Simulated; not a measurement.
System: bcc Hf, space group Im-3m, 1 atom in the primitive cell. The cell is scaled at fixed shape and fractional positions; at the middle volume, cubic a = 3.610 Å. Level of theory: PBEsol, built-in PAW, no spin polarisation, no spin-orbit coupling, 10×10×10 k mesh, 420 eV cutoff, Fermi-Dirac smearing of 0.05 eV.

It is a metal. At 23.52 Å³/atom some levels near the Fermi level are Γ triple above at +1.46 eV, N single above at +0.91 eV and N single below at −0.44 eV (named by k point, degeneracy and side).

How does each level move against the Fermi level from 22.11 Å³/atom to 24.93 Å³/atom?

Answer. Γ triple above goes from +1.50 to +1.40 eV, N single above goes from +1.13 to +0.73 eV and N single below goes from −0.54 to −0.36 eV.

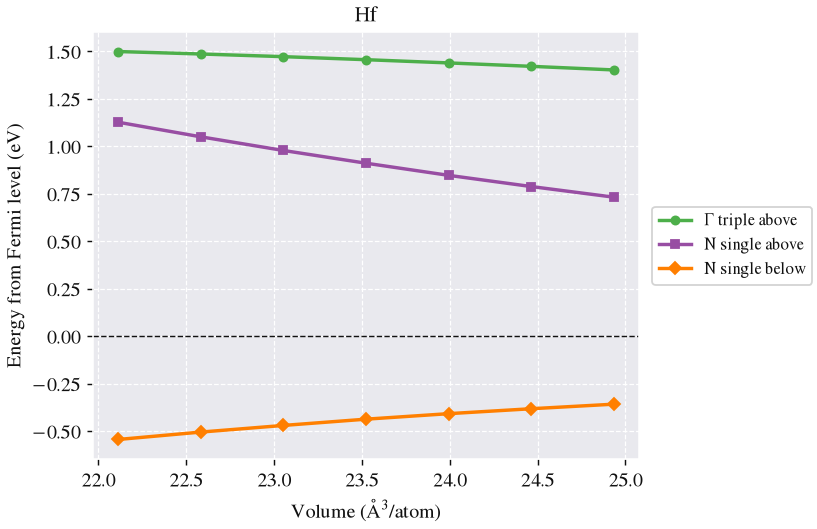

Levels at named k points against volume, from the Fermi level of each run. Each is named by its point, its degeneracy (spin aside) and its side of the Fermi level at the middle volume, where it is the nearest level on that side.

| volume | Γ triple above (eV) | N single above (eV) | N single below (eV) |
| --- | --- | --- | --- |
| 22.11 Å³/atom | 1.50 | 1.13 | −0.54 |
| 22.58 Å³/atom | 1.49 | 1.05 | −0.51 |
| 23.05 Å³/atom | 1.47 | 0.98 | −0.47 |
| 23.52 Å³/atom | 1.46 | 0.91 | −0.44 |
| 23.99 Å³/atom | 1.44 | 0.85 | −0.41 |
| 24.46 Å³/atom | 1.42 | 0.79 | −0.38 |
| 24.93 Å³/atom | 1.40 | 0.73 | −0.36 |

Spin-orbit coupling is left out, which matters for Hf. The PAW data sets were made with another functional. This isn't the form of Hf at room conditions, which is hcp. The Fermi level is that of this mesh and smearing. The pressure runs from −4 to −13 GPa along the series.

Wall times: PBEsol band structure, 1.8 s on 2 threads of Arm Neoverse V1; PBEsol single point (6 runs), 2.2 to 4.2 s each on one thread of Intel Xeon at 2.3 GHz. Launch command of the longest: `dft run input.yaml --threads 1 --pin off --max-ram 3584MiB --backend cpu --events-out ev --progress --plain --runs-dir out`. The times give a sense of scale, and aren't a controlled comparison. The hosts were shared with other jobs. The program was a development build.
